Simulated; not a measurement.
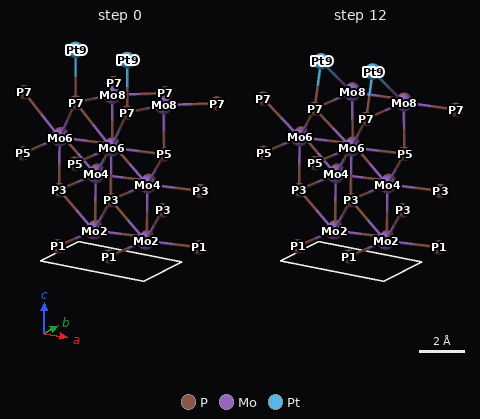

The structure of a slab of composition Mo4P4Pt (cut from the P-6m2 phase) before (left) and after (right) a constrained relaxation, at one scale.

A ball-and-stick model of the 2 × 1 repeat of the cell, outlined in the plane, without the vacuum, seen slightly off an axis.

Case: Pt put at a top P site. The slab is the (1 0 1) face of MoP with Pt on it. 4 atoms are held fixed.

The calculation used DFT PBEsol, scalar-relativistic, plane waves, PAW. (plane-wave cutoff 420 eV; k-point mesh 10 × 7 × 1; occupations gaussian; smearing width 0.1 eV; no spin polarisation; dipole correction; atoms relaxed in a fixed cell; force threshold 0.03 eV/Å; at most 70 steps)

**Describe what moved and what it gained.**

The atom that moves furthest is Pt9 (0.70 Å at 32° to the normal (−c side)). Largest moves by element: Pt 0.70 Å, P 0.29 Å, Mo 0.13 Å. The lattice vectors keep their values. Among the contacts that change: Mo8–Pt9 3.460 → 2.694 Å, P7–Pt9 2.440 → 2.174 Å, Mo6–P7 2.617 → 2.430 Å, P5–Mo8 2.285 → 2.390 Å. New near contacts form, among them: Mo8–Pt9 (3.46 → 2.69 Å). Among the angles between lasting bonds that change: Mo8–P7–Pt9 90.9° → 69.8°, Mo6–P7–Mo8 125.5° → 139.9°, Mo6–P7–Pt9 138.6° → 127.9°. After 11 accepted moves (12 points after the start) the energy has fallen by 1.293 eV per cell of the calculation. The largest force component left free by the constraints goes from 3 to 0.018 eV/Å. 1 step only repeated the SCF at the same geometry.

Limits of the set-up: the periodic images lie only 3.2 Å apart, so the values are limited by the cell's size.

The PBEsol relaxation behind this (9 atoms in its input) took 9 min of wall time on 2 threads of Arm Neoverse V2, with a peak memory of 0.93 GiB. Launch command: `dft run input.yaml --threads 2 --pin off --max-ram 5120MiB --backend cpu --events-out ev --progress --plain --runs-dir out`. The host was shared with other jobs. The program was a development build.
